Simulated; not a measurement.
Consider Pt (slab).

```xyz
24
Lattice="16.8438 0.0000 0.0000 -1.4036 2.4312 0.0000 0.0000 0.0000 21.1686" Properties=species:S:1:pos:R:3 pbc="T T T"
Pt    0.0000    0.0000    1.5000
Pt    0.0001    1.6208    3.7921
Pt    1.4036    0.8104    6.0559
Pt    2.8074    0.0000    1.5000
Pt    2.8073    1.6208    3.7921
Pt    4.2110    0.8104    6.0559
Pt    5.6145    0.0000    1.5000
Pt    5.6146    1.6208    3.7921
Pt    7.0182    0.8104    6.0559
Pt    8.4219    0.0000    1.5000
Pt    8.4220    1.6208    3.7921
Pt    9.8255    0.8104    6.0559
Pt   11.2292    0.0000    1.5000
Pt   11.2291    1.6208    3.7921
Pt   12.6329    0.8104    6.0559
Pt   14.0364    0.0000    1.5000
Pt   14.0365    1.6208    3.7921
Pt   15.4400    0.8104    6.0559
Pt    0.0000    0.0000    8.3557
Pt    2.8074    0.0000    8.3557
Pt    5.6145    0.0000    8.3557
Pt    8.4219    0.0000    8.3557
Pt   11.2292    0.0000    8.3557
Pt   14.0364    0.0000    8.3557
```

Theory: DFT PBE, scalar-relativistic, plane waves, PAW.

Q: What will maps of the valence pseudo-density and electron localisation function show?

A: Pt–Pt (2.81 Å): the density is about 0.36 e/Å³ at the midpoint; the ELF is about 0.30 at the midpoint; no localised pair shows between them.

Q: Does the calculation give a band gap?

A: It has no gap at the Fermi level in this calculation.

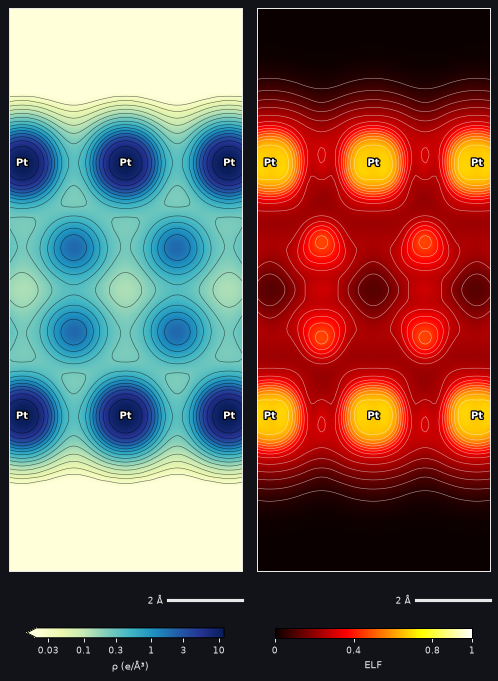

Computed valence pseudo-density and electron localisation function on the (100) plane of the calculation cell, a cut from vacuum to vacuum, in this order. Atoms just off the plane (Pt, 0.8 Å away) can leave unmarked features too.

Core electrons are frozen (PAW), and the valence fields are smoothed inside the atomic spheres.

Run time: a run of the PBE relaxation behind this (24 atoms in its input) took 4.6 min on 4 threads of Intel Xeon Platinum 8375C (Ice Lake), with a peak memory of 4.8 GiB. Command: `dft run input.yaml --threads 4 --pin off --max-ram 11264MiB --backend cpu --events-out ev --progress --plain --runs-dir out`. The host was shared with other jobs. The program was a development build.
